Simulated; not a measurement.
System: rocksalt CdO, space group Fm-3m, 2 atoms in the primitive cell.

```cif
data_structure
_symmetry_space_group_name_H-M 'P 1'
_symmetry_Int_Tables_number 1
_cell_length_a 3.3227
_cell_length_b 3.3227
_cell_length_c 3.3227
_cell_angle_alpha 60.000
_cell_angle_beta 60.000
_cell_angle_gamma 60.000
_cell_volume 25.94
loop_
_atom_site_label
_atom_site_type_symbol
_atom_site_fract_x
_atom_site_fract_y
_atom_site_fract_z
_atom_site_occupancy
Cd1 Cd 0.00000 0.00000 0.00000 1
O1 O 0.50000 0.50000 0.50000 1
```

Level of theory: PBE, built-in PAW, no spin polarisation, no spin-orbit coupling, 10×10×10 k mesh, 420 eV cutoff, Fermi-Dirac smearing of 0.05 eV.

Predict the main features of the band structure. The path is Γ–X–W–K–Γ–L–U–W–L–K|U–X.

A metal: 1 band crosses the Fermi level along this path. The first band beyond the electron count dips to 0.57 eV below the Fermi level at Γ, under the top of the band before it at L: an overlap of 0.41 eV. The holes that balance these electrons are too few to show here, so the Fermi level is uncertain on this mesh. Bands cross the Fermi level on Γ–X, K–Γ and Γ–L, and not on X–W, W–K, L–U, U–W, W–L, L–K and U–X. At L the nearest levels lie 0.16 eV below and 4.27 eV above the Fermi level.

A semilocal functional can make such a compound a metal by letting its bands overlap. The cell is at 6 GPa in this functional.

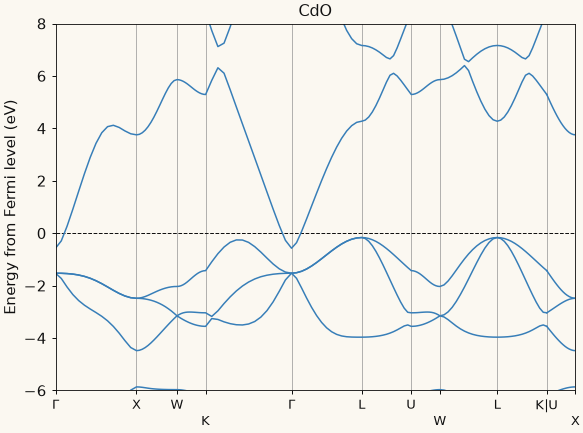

Band structure. Energies are counted from the Fermi level.

A run of the PBE band structure behind this (2 atoms in its input) took 2.3 s on one thread of Intel Xeon at 2.3 GHz, with a peak memory of 0.31 GiB. Launch command: `dft run input.yaml --threads 1 --pin off --max-ram 3584MiB --backend cpu --events-out ev --progress --plain --runs-dir out`. The host was shared, and the program was a development build.
